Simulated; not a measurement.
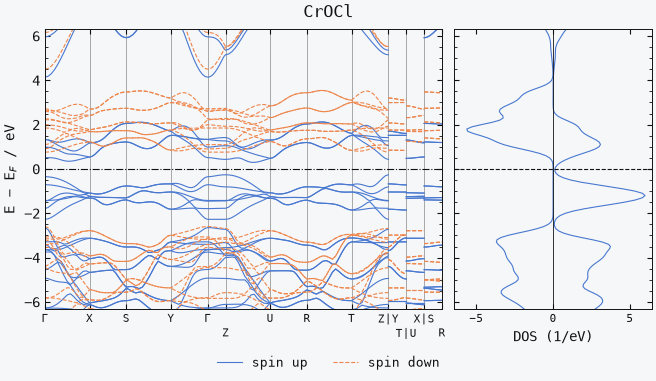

Band structure and density of states. Energies are counted from the Fermi level. Spin-down states are drawn negative. The DOS curve is built from the levels of the k mesh with Gaussians 0.55 eV wide, which also blur the band edges; ripples of that width can come from the mesh.

Which Bravais lattice do the labels of the path belong to?

A primitive orthorhombic lattice: the path Γ–X–S–Y–Γ–Z–U–R–T–Z|Y–T|U–X|S–R runs through the special points of its Brillouin zone.

System: CrOCl, space group Pmmn, 6 atoms in the cell.

```xyz
6
Lattice="3.1901 0.0000 0.0000 0.0000 3.8666 0.0000 0.0000 0.0000 7.9525" Properties=species:S:1:pos:R:3 pbc="T T T"
Cr    1.5950    1.9333    7.1092
Cr    0.0000    0.0000    0.8433
Cl    1.5950    0.0000    2.5335
Cl    0.0000    1.9333    5.4190
O     0.0000    1.9333    0.4150
O     1.5950    0.0000    7.5375
```

Method: PBEsol, built-in PAW, collinear spin, ferromagnetic start, no spin-orbit coupling, 8×7×4 k mesh, 420 eV cutoff, Fermi-Dirac smearing of 0.05 eV.

Read off the fundamental gap and say whether it is direct.

The material is gapped. The gap along this path is 0.56 eV and indirect, from the valence-band top at Z to the conduction-band bottom between Z and U; the smallest direct gap within one spin is 0.70 eV, at Z. The top filled level has spin up and the bottom empty one spin up.

Is the cell magnetic? Give the net moment.

The two spin channels differ: the cell has a net moment of 6.0 μB, with spin up in the majority.

The run ends ferromagnetic, with 6.00 μB a cell. The magnetic state is the one that this start led to; another may lie lower. The PAW data sets were made with another functional. LDA, GGA and most meta-GGA functionals understate gaps. The cell is a database's computed one. In reduced coordinates of the cell that was run, X is (0.5, 0, 0), S is (0.5, 0.5, 0), Y is (0, 0.5, 0), Z is (0, 0, 0.5), U is (0.5, 0, 0.5), R is (0.5, 0.5, 0.5) and T is (0, 0.5, 0.5).

The PBEsol band structure behind this (6 atoms in its input) took 52 s of wall time on 2 threads of AMD EPYC 7R43 (Zen 3), with a peak memory of 0.85 GiB. Launch command: `dft run input.yaml --threads 2 --pin off --max-ram 5632MiB --backend cpu --events-out ev --progress --plain --runs-dir out`. The host was shared, and the program was a development build.
